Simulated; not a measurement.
# AlN: single-point calculation

The run: single-point calculation of AlN (slab, 8 atoms in the cell). Method and program: DFT PBEsol, scalar-relativistic, plane waves, PAW, no spin polarisation.

The structure derives from an entry of the Crystallography Open Database. It belongs to a series of runs on one base structure; here: the substrate alone at its places in the stack. Figures and captions count atoms from 1; the log counts them from 0 in places.

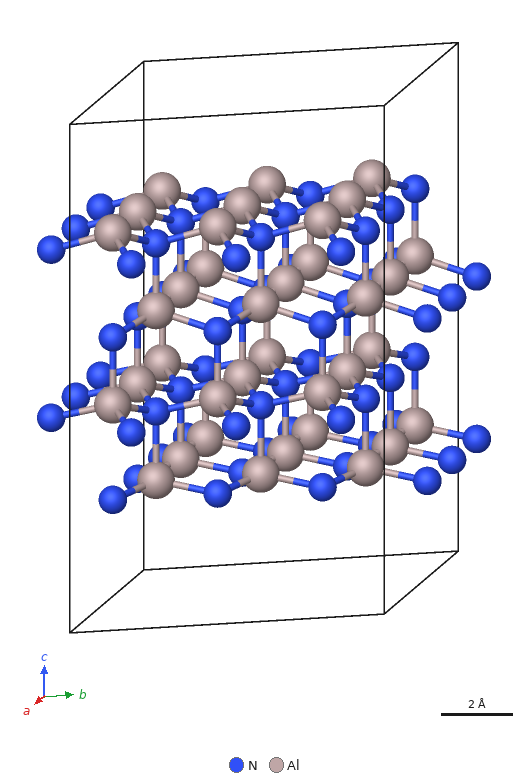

**Figure 1.** The input geometry (ball-and-stick view of the 3 × 3 repeat of the cell, with the vacuum cut short, seen slightly off an axis; bonded neighbours outside the cell are drawn too). An atom can appear more than once, as a periodic image.

## Summary

| quantity | value |
| --- | --- |
| outcome | converged |
| electrons treated | 32 |
| free energy | −3620.2181 eV |
| work function, top face | 4.18 eV |
| work function, bottom face | 6.47 eV |
| Fermi energy | −1.284 eV |
| gap on the k-point mesh | none (metallic) |
| work function (upper face) | 4.18 eV |
| largest force (length of the vector) | 1.144 eV/Å |
| hardware | 4 threads of AMD EPYC (Zen 3), 144 GiB of memory available, shared host |
| wall time | 6.5 s (CPU time 23 s) |
| peak memory | 0.66 GiB |

## Notes

The program warns: the exchange-correlation potential is rough where the density is thin.

## The input
```yaml
crystal:
  lattice:
    - [3.1136926474, 0.0, 0.0]
    - [-1.5568463237, 2.6965369322, 0.0]
    - [0.0, 0.0, 34.0006361247]
  atoms:
    - { symbol: "N", position: [0.6666666667, 0.3333333333, 0.2277480002] }
    - { symbol: Al, position: [0.3333333333, 0.6666666667, 0.2366997401] }
    - { symbol: "N", position: [0.3333333333, 0.6666666667, 0.2952620645] }
    - { symbol: Al, position: [0.6666666667, 0.3333333333, 0.3087181958] }
    - { symbol: "N", position: [0.6666666667, 0.3333333333, 0.3661725031] }
    - { symbol: Al, position: [0.3333333333, 0.6666666667, 0.3813396027] }
    - { symbol: "N", position: [0.3333333333, 0.6666666667, 0.4385350022] }
    - { symbol: Al, position: [0.6666666667, 0.3333333333, 0.4551766675] }
basis:
  ecutwfc: 420
kpoints:
  mp_grid: { grid: [12, 12, 1] }
hamiltonian:
  xc: pbesol
scf:
  occupations: { method: gaussian, width: 0.1 }
output:
  forces: true
  stress: true
  eigenvalues: true
  write_density: true
  write_potential: true
  elf: true
  volumetric_format: npy
efield:
  axis: 3
  dipole_correction: true
  ramp_width: 0.04
```

Command:
```bash
dft run input.yaml --threads 4 --pin off --max-ram 10240MiB --backend cpu --events-out ev --progress --plain --runs-dir out
```

## Log
```
Engine: dft, x86_64-unknown-linux-gnu
Pseudopotentials: kind: paw
Pseudopotential: N, paw, valence charge 5, recommended cutoff 420 eV (normal), N.paw
Pseudopotential: Al, paw, valence charge 3, recommended cutoff 420 eV (normal), Al.paw
Functional definition: PBEsol
  exchange = pbesol_x
  correlation = pbesol_c
Crystal: 8 atoms, lattice volume = 285.476 Å³
Basis set: ecut = 420 eV, 5549 PW (Γ), exchange–correlation on 48×48×480 points (8 copies of the dense FFT grid, shifted against one another)
Bands: 24, of which v1, the nominal top of the filled ones, is band 16 counted from 1 (15 counted from 0)
Symmetry: 6 space group operations
Space group: P3m1 (ITA 156), of the structure as read, at distance tolerance 6.6e-5 Å
k-points: 19 of 144 (time reversal used)
Non-local potential: N, projectors of the file, l = 0: 2, l = 1: 2, l = 2: 1
Non-local potential: Al, projectors of the file, l = 0: 2, l = 1: 2, l = 2: 1
PAW form: soft (Blöchl's): semilocal exchange-correlation on the pseudo side does not see the compensation charge
PAW frozen core: N, regenerated for the run's functional, and the local potential with it (the file was generated under x = pbe(κ = 0.804, μ = 0.2195149727645171), c = pbe(β = 0.06672455060314922))
PAW frozen core: Al, regenerated for the run's functional, and the local potential with it (the file was generated under x = pbe(κ = 0.804, μ = 0.2195149727645171), c = pbe(β = 0.06672455060314922))
PAW one-centre angular grid: N, 110 points (default); XC on 64 Gauss nodes
PAW one-centre angular grid: Al, 110 points (default); XC on 64 Gauss nodes
Initial density: superposition of atomic densities (neutral atoms: chi_scale 0, normalization atom), corrected by the library's trained network
Initial wavefunctions: pseudopotential atomic-orbital guess
Functional: x = pbesol(κ = 0.804, μ = 0.12345679012345678), c = pbesol(β = 0.046)
SCF iter   1: F=—  HF=-3620.249268 eV  |F-HF|=—  |Δ(HF+E_count)|=         —  Δρ=5.51e-3  dr2=7.09e-1  ethr=1.77e-3  p=0.090 e·Å  D=5.73e-2 V/Å  ΔV_dip=-1.95 eV  dr2_dipole=2.69e-1  V_vac-E_F(+/−)=4.02/5.96 eV  ⟨swp⟩=9.2  Hψ=3176  notcnv=0  defer=23
efield: sawtooth ramp at fractional position 0.8215 (placed from the atoms, in the widest stretch of the axis that holds none; the zero of the levels goes with the place), width 0.0400; the density the first Hamiltonian is built on has a dipole p = 0.090 e·Å; the dipole correction subtracts the counter field D = 5.73e-2 V/Å, which shifts the + side's vacuum level by -1.95 eV against the − side's; the planar-averaged density in the ramp window peaks in size at 1.1e-6 e/Å³
preconditioner: auto → LDOS  [metal: Δε(μ)=0.057 eV  Ē_g=11.506 eV  σ=0.100 eV  W_gap=0.30  n_scr=20 (ndim 8)  ℏωp=12.4 eV  f_vac=0.643  D(μ)=7.62/eV (n_scr^D=22)  β→1.0]
SCF iter   2: F=—  HF=-3620.222452 eV  |F-HF|=—  |Δ(HF+E_count)|=   2.68e-2  Δρ=3.03e-3  dr2=2.10e-1  ethr=1.77e-3  p=0.101 e·Å  D=6.39e-2 V/Å  ΔV_dip=-2.17 eV  dr2_dipole=7.73e-2  V_vac-E_F(+/−)=4.15/6.32 eV  ⟨swp⟩=1.9  Hψ=656  notcnv=0  defer=43
SCF iter   3: F=—  HF=-3620.219893 eV  |F-HF|=—  |Δ(HF+E_count)|=   2.56e-3  Δρ=1.79e-3  dr2=1.55e-2  ethr=6.55e-4  p=0.102 e·Å  D=6.44e-2 V/Å  ΔV_dip=-2.19 eV  dr2_dipole=1.98e-4  V_vac-E_F(+/−)=4.18/6.37 eV  ⟨swp⟩=1.7  Hψ=458  notcnv=0  defer=44
SCF iter   4: F=—  HF=-3620.219074 eV  |F-HF|=—  |Δ(HF+E_count)|=   8.19e-4  Δρ=8.36e-4  dr2=9.45e-3  ethr=4.83e-5  p=0.102 e·Å  D=6.48e-2 V/Å  ΔV_dip=-2.20 eV  dr2_dipole=2.25e-3  V_vac-E_F(+/−)=4.19/6.40 eV  ⟨swp⟩=2.5  Hψ=686  notcnv=0  defer=44
SCF iter   5: F=—  HF=-3620.218646 eV  |F-HF|=—  |Δ(HF+E_count)|=   4.28e-4  Δρ=6.00e-4  dr2=3.82e-3  ethr=2.95e-5  p=0.103 e·Å  D=6.56e-2 V/Å  ΔV_dip=-2.23 eV  dr2_dipole=3.99e-4  V_vac-E_F(+/−)=4.19/6.42 eV  ⟨swp⟩=1.4  Hψ=438  notcnv=0  defer=44
SCF iter   6: F=—  HF=-3620.218350 eV  |F-HF|=—  |Δ(HF+E_count)|=   2.96e-4  Δρ=3.64e-4  dr2=1.54e-3  ethr=1.19e-5  p=0.105 e·Å  D=6.67e-2 V/Å  ΔV_dip=-2.27 eV  dr2_dipole=5.31e-6  V_vac-E_F(+/−)=4.18/6.45 eV  ⟨swp⟩=1.7  Hψ=509  notcnv=0  defer=44
SCF iter   7: F=—  HF=-3620.218249 eV  |F-HF|=—  |Δ(HF+E_count)|=   1.01e-4  Δρ=2.84e-4  dr2=6.39e-4  ethr=4.80e-6  p=0.106 e·Å  D=6.75e-2 V/Å  ΔV_dip=-2.29 eV  dr2_dipole=2.88e-5  V_vac-E_F(+/−)=4.17/6.47 eV  ⟨swp⟩=1.8  Hψ=528  notcnv=0  defer=44
SCF iter   8: F=—  HF=-3620.218224 eV  |F-HF|=—  |Δ(HF+E_count)|=   2.48e-5  Δρ=2.14e-4  dr2=3.70e-4  ethr=2.00e-6  p=0.107 e·Å  D=6.77e-2 V/Å  ΔV_dip=-2.30 eV  dr2_dipole=8.07e-5  V_vac-E_F(+/−)=4.17/6.47 eV  ⟨swp⟩=1.5  Hψ=474  notcnv=0  defer=42
SCF iter   9: F=—  HF=-3620.218229 eV  |F-HF|=—  |Δ(HF+E_count)|=   4.78e-6  Δρ=1.24e-4  dr2=1.41e-4  ethr=1.16e-6  p=0.107 e·Å  D=6.76e-2 V/Å  ΔV_dip=-2.30 eV  dr2_dipole=4.05e-5  V_vac-E_F(+/−)=4.18/6.48 eV  ⟨swp⟩=1.2  Hψ=431  notcnv=0  defer=42
SCF iter  10: F=—  HF=-3620.218245 eV  |F-HF|=—  |Δ(HF+E_count)|=   1.62e-5  Δρ=5.05e-5  dr2=7.09e-6  ethr=4.42e-7  p=0.106 e·Å  D=6.75e-2 V/Å  ΔV_dip=-2.29 eV  dr2_dipole=1.12e-7  V_vac-E_F(+/−)=4.18/6.47 eV  ⟨swp⟩=1.3  Hψ=443  notcnv=0  defer=42
SCF iter  11: F=—  HF=-3620.218116 eV  |F-HF|=—  |Δ(HF+E_count)|=   1.30e-4  Δρ=1.81e-5  dr2=9.44e-7  ethr=2.21e-8  p=0.106 e·Å  D=6.74e-2 V/Å  ΔV_dip=-2.29 eV  dr2_dipole=1.67e-9  V_vac-E_F(+/−)=4.18/6.47 eV  ⟨swp⟩=2.3  Hψ=777  notcnv=0  defer=42
SCF iter  12: F=—  HF=-3620.218118 eV  |F-HF|=—  |Δ(HF+E_count)|=   2.38e-6  Δρ=1.15e-5  dr2=5.36e-7  ethr=2.95e-9  p=0.106 e·Å  D=6.74e-2 V/Å  ΔV_dip=-2.29 eV  dr2_dipole=5.74e-8  V_vac-E_F(+/−)=4.18/6.47 eV  ⟨swp⟩=2.4  Hψ=701  notcnv=0  defer=42
SCF iter  13: F=-3620.218118 eV  HF=-3620.218118 eV  |F-HF|=1.73e-7  |Δ(HF+E_count)|=   2.90e-7  Δρ=4.47e-6  dr2=7.18e-8  ethr=3.13e-10  p=0.106 e·Å  D=6.74e-2 V/Å  ΔV_dip=-2.29 eV  dr2_dipole=7.77e-9  V_vac-E_F(+/−)=4.18/6.47 eV  ⟨swp⟩=23.7  Hψ=4656  notcnv=0
SCF 1 converged in 13 iterations: F = -3620.218118 eV  dr2 = 7.18e-8
  greatest PAW one-centre occupation: 0.797 electrons in one spin orbital (limit 2), on the N atom at site 0 (counted from 0), in its partial waves of l = 0
```

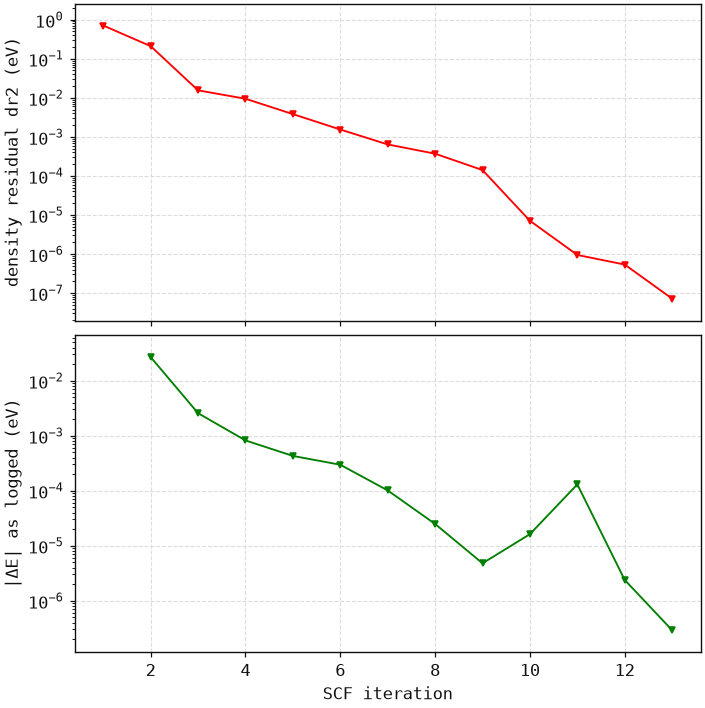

**Figure 2.** Convergence of the self-consistent field: density residual dr2 and size of the energy change against the SCF iteration. The residual falls at every step.

```
WARN: The output density's exchange-correlation potential varies sharply where the density is thin. Do not read a vacuum level from v_tot or v_xc, or from such a field of the output density. On a cell that repeats whose density bears no net charge and no dipole along the vacuum's axis use v_es (v_loc + v_h of the components); under efield.dipole_correction with no amplitude use v_es + v_field, which holds any external_charges[].barrier, or the levels of the report's work_function block, which leave it out; under a non-zero efield.amplitude the vacuum is tilted and has no level; on a cell that repeats and bears such a dipole with no correction it is tilted too, and efield.dipole_correction with no amplitude gives each side of its ramp a level where efield: is served; in a cell that repeats whose density bears a net charge (total_charge, or a fill off its count) it is curved and has none; of a slab under crystal.periodic whose density bears no net charge use v_es, which has a level on each side, short of where the two are joined; of another it falls or rises all the way out and has none; of a slab beside external_charges read slab_vacuum_level instead, which it has where they leave it neutral. The grid or the basis barely resolves most such structure, and the values can differ between equally converged runs; as a rule a tighter scf.convergence.dr2_threshold does not remove it. Where the density itself ripples (under the LDA too) a higher basis.ecutwfc lessens it. The files hold the spikes' plane waves up to the density's cutoff. Files: v_tot_of_output_density and the like, and their columns of v_z.tsv (output.write_potential); v_xc_of_output_density and the like, and their columns of v_comp_z.tsv (output.write_potential_components). Measured: with its Gaussian average of σ = 0.25 Å subtracted twice, the exchange-correlation potential is over 0.1 eV at 82 of the grid points where the equally averaged density (valence and model cores) is under 1e-3 e/Å³, and 0.305 eV at the most among them, at an averaged density of 1.7e-8 e/Å³. The input density's (outcome.potential() and, of a run that writes arrays, v_tot and v_xc) is over 0.1 eV, so measured, at 1786 points of its own thin density, 0.325 eV at the most. See output.write_potential in the manual, Limitations
SCF converged after 13 iterations
Free energy (F): -3620.218118 eV
Harris-Foulkes:  -3620.218118 eV  (|F-HF|=1.73e-7)
Internal energy: -3620.180017 eV  (E = F + TS)
E sigma→0 (E₀):  -3620.199068 eV
Entropy (-TS):   -0.038102 eV (-4.763 meV/atom)
Fermi energy:    -1.283784 eV
Dipole field:    D = 0.067519 V/Å  (p = 0.106520 e·Å, saw-weighted, corrected)
Work function:   Φ+ = 4.1772 eV   Φ− = 6.4729 eV
Levels:          The Fermi level and band energies are counted from a zero that moves with the ramp; work functions are not
--- Per-component energies (eV) ---
  E_band       = -243.469980
  E_kinetic    = 631.761130
  E_local      = -33231.324791  (includes V_loc(G=0)·N_el)
  E_nonlocal   = 224.005525
  E_hartree    = 16325.581689
  E_xc         = -400.158333
  E_vxc        = -426.348019  (∫ρ·V_xc dr)
  E_paw        = -2310.821981  (= ΣΔE_a)
  E_vpaw       = -93.049629  (= ΣTr[D̂ρ^β])
  E_aug_tail   = 0.000371  (compensation charges beyond the density's cutoff)
  E_efield     = 0.003596  (sawtooth field / dipole correction)
  E_vefield    = 0.334107  (∫n·V_field dr)
  E_ewald      = 15140.583825
  E_core_change = 0.188951  (= ΣΔE_core)
  E_smearing   = -0.038102  (= −TS)
  E_closure    = 0.000000  (closes the sum)
  Σ components = -3620.218118   (vs F -3620.218118, Δ=0.00e0)
--- Forces (eV/Å), atoms counted from 1 ---
  atom   1  N      0.00000000     0.00000000     0.03962238
  atom   2  Al     0.00000000    -0.00000000    -0.10795794
  atom   3  N      0.00000000     0.00000000     0.41309514
  atom   4  Al     0.00000000     0.00000000    -0.53334424
  atom   5  N      0.00000000    -0.00000000     0.79268489
  atom   6  Al    -0.00000000    -0.00000000    -0.94998921
  atom   7  N      0.00000000    -0.00000000     1.14384306
  atom   8  Al    -0.00000000     0.00000000    -0.79807084
  max |Σ_I F_I| component: 1.17e-4 eV/Å
--- Stress (GPa, compression-positive) ---
        1.193325       0.000000      -0.000000
        0.000000       1.193325       0.000000
       -0.000000       0.000000       0.136027
  P = ⅓ Tr σ = 0.8409 GPa (8.409 kbar)
--- Band table (eV; the first three rows and the last of 19) ---
  k-point 0: bands = ["-18.4441", "-17.1346", "-16.0938", "-14.5422", "-8.7002", "-6.5430", "-4.7012", "-4.7012", "-4.4408", "-3.5048", "-3.5048", "-2.6507", "-2.6507", "-2.2689", "-1.7379", "-1.7379", "-1.5186", "1.7863", "2.7766", "3.1827", "3.4911", "4.0753", "4.3460", "4.9741"]
  k-point 1: bands = ["-18.3626", "-17.0557", "-16.0201", "-14.4802", "-8.6088", "-6.5304", "-5.1561", "-4.7777", "-4.3897", "-3.8016", "-3.5757", "-3.0625", "-2.7178", "-2.1388", "-2.0126", "-1.7776", "-1.4105", "2.0347", "2.9468", "3.4051", "3.7103", "4.2964", "4.4754", "5.1587"]
  k-point 2: bands = ["-18.1277", "-16.8290", "-15.8093", "-14.3062", "-8.3480", "-6.7012", "-5.8442", "-4.9764", "-4.8734", "-4.3038", "-3.7612", "-3.6262", "-2.8921", "-2.8344", "-1.8875", "-1.6963", "-1.3383", "2.5931", "3.3173", "3.8215", "4.2566", "4.6903", "4.8516", "5.4019"]
  k-point 18: bands = ["-16.6300", "-15.4389", "-14.5292", "-13.4157", "-8.3180", "-8.1669", "-7.4664", "-6.8431", "-6.3124", "-5.7853", "-5.7515", "-5.0669", "-4.3038", "-4.2120", "-2.7962", "-1.2524", "0.5331", "1.4935", "3.7033", "4.3675", "5.2036", "5.6202", "6.3809", "6.7245"]
```

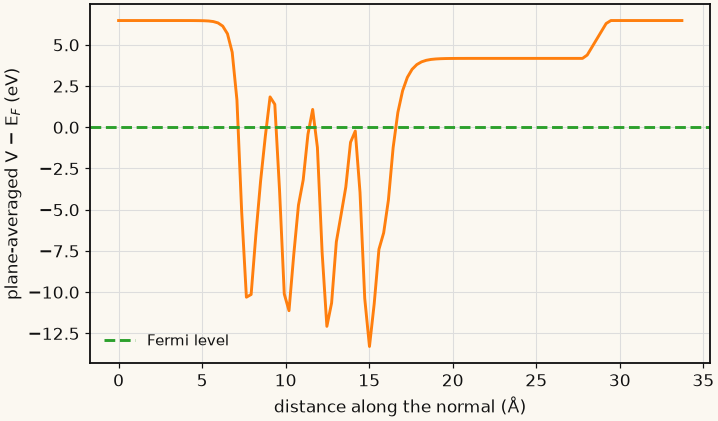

**Figure 3.** Plane average of the electrostatic potential energy of an electron across the cell, from the Fermi level. The vacuum level lies 4.18 eV above the Fermi level on the upper side and 6.47 eV on the lower.

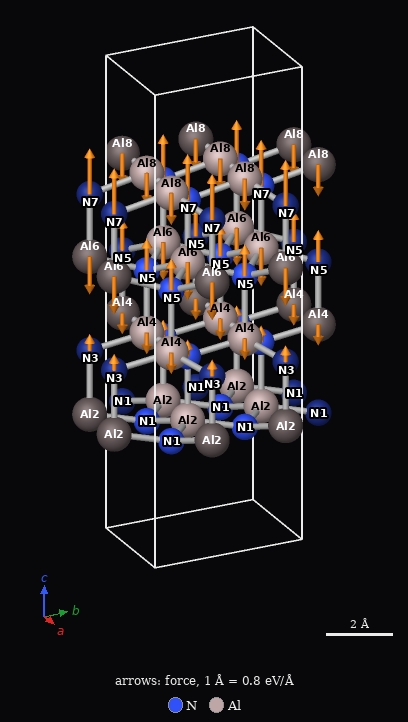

**Figure 4.** Forces on the atoms as orange arrows (ball-and-stick view of the 2 × 2 repeat of the cell, with the vacuum cut short, seen slightly off an axis; neighbours outside the cell are drawn fainter; atoms are numbered from 1 in the order of the input); the smallest are left out. The largest act on N7 (1.14 eV/Å); Al6 (0.95 eV/Å); Al8 (0.80 eV/Å); N5 (0.79 eV/Å), among others. The geometry is not a stationary point of this energy.

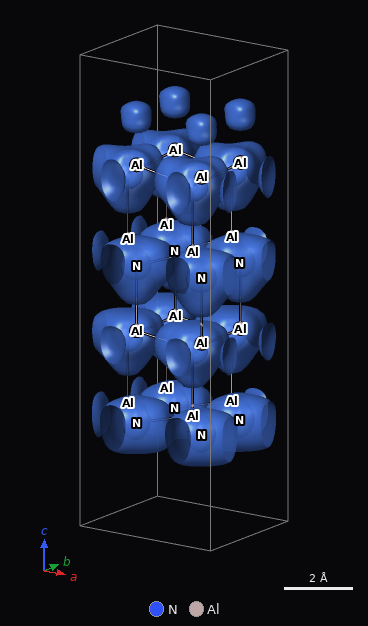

**Figure 5.** Isosurface of the ELF at 0.7 (blue), seen slightly off an axis. Core shells and regions of very low density are left out. Sticks mark near contacts. Al–N (1.87 Å): the ELF is about 0.85 at the midpoint. The plotted fields are those of the smooth pseudo-waves, so they aren't physical inside the PAW spheres.

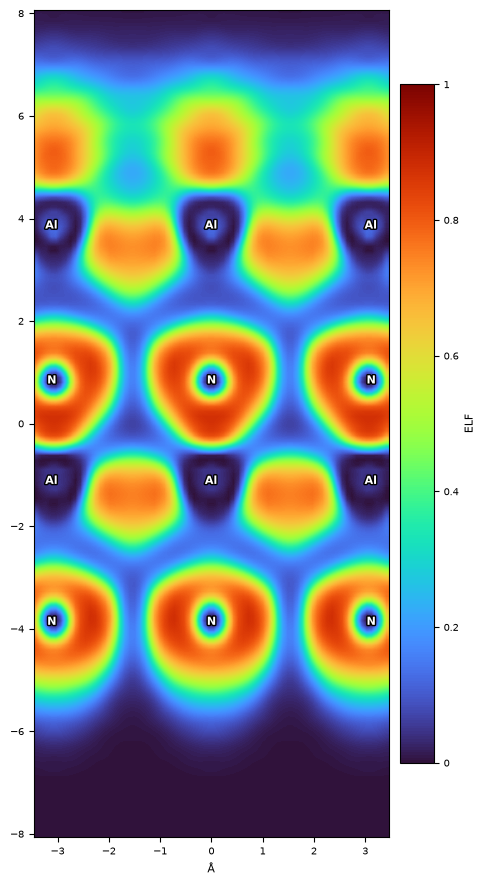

**Figure 6.** Electron localisation function on the (11̄0) plane of the calculation cell, a cut from vacuum to vacuum. Al–N (1.95 Å): the ELF is about 0.85 at the midpoint.
